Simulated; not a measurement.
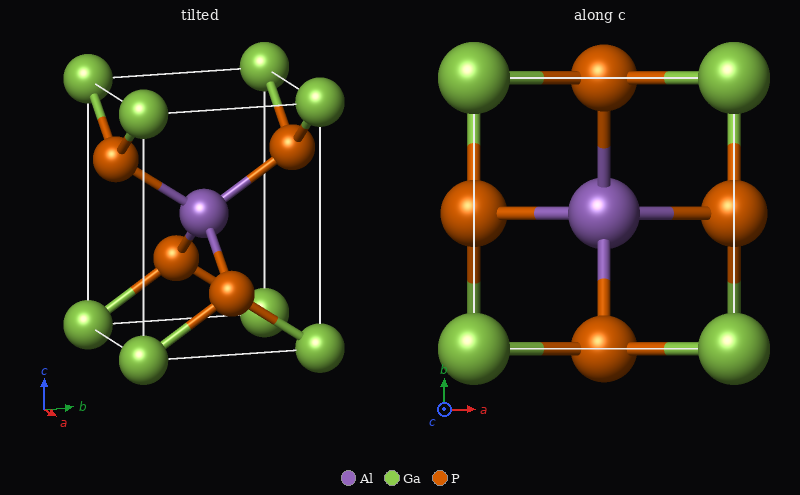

Ball-and-stick model, viewed slightly off an axis and along the c axis. The outline marks the conventional unit cell.

AlGaP2, space group Pmm2 (No. 25), a = 3.868 Å, b = 4.029 Å, c = 5.459 Å, α = 90.00°, β = 90.00°, γ = 90.00°. The structure was taken from a structure listed in the Materials Project. The cell was then strained or its atoms displaced on purpose. A calculation with the program used it as input.

This one geometry was computed with an electronic-structure code (DFT, plane waves, PAW) at three levels of theory: r2SCAN, PBE and HSE06. It was relaxed with r2SCAN and then strained.

Q: Which level gives the highest pressure at this volume, and what does that say about its equilibrium volume?

A: Highest: PBE (-1.4 GPa), which points to the largest equilibrium volume. Lowest, with the smallest volume: r2SCAN (-3.3 GPa) and HSE06 (-3.0 GPa). Levels within 0.5 GPa of each other can't be told apart.

Q: How does the band gap change with the level of theory?

A: PBE: a gap of 1.31 eV, indirect; r2SCAN: a gap of 1.61 eV, direct; HSE06: a gap of 2.04 eV, direct.

Q: Collect the results in a table.

A:
| level | cutoff (eV) | k-mesh of the run's cell | gap (eV) | pressure (GPa) |
| --- | --- | --- | --- | --- |
| r2SCAN | 500 | 6×6×6 | 1.61 | -3.3 |
| PBE | 420 | 6×6×6 | 1.31 | -1.4 |
| HSE06 | 420 | 4×4×4 | 2.04 | -3.0 |

Gaps are taken on the k-mesh or band path of each run.

Wall-clock times with 4 atoms in the input: PBE single point, 7 s; r2SCAN single point, 14 s; HSE06 single point, 84 s. They ran on 4 threads of Arm Neoverse N1. Launch command: `dft run input.yaml --threads 4 --pin off --max-ram 3686MiB --backend cpu --events-out ev --progress --plain --runs-dir out`. The times give a sense of scale, and aren't a controlled comparison. The hosts were shared with other jobs. The program was a development build.
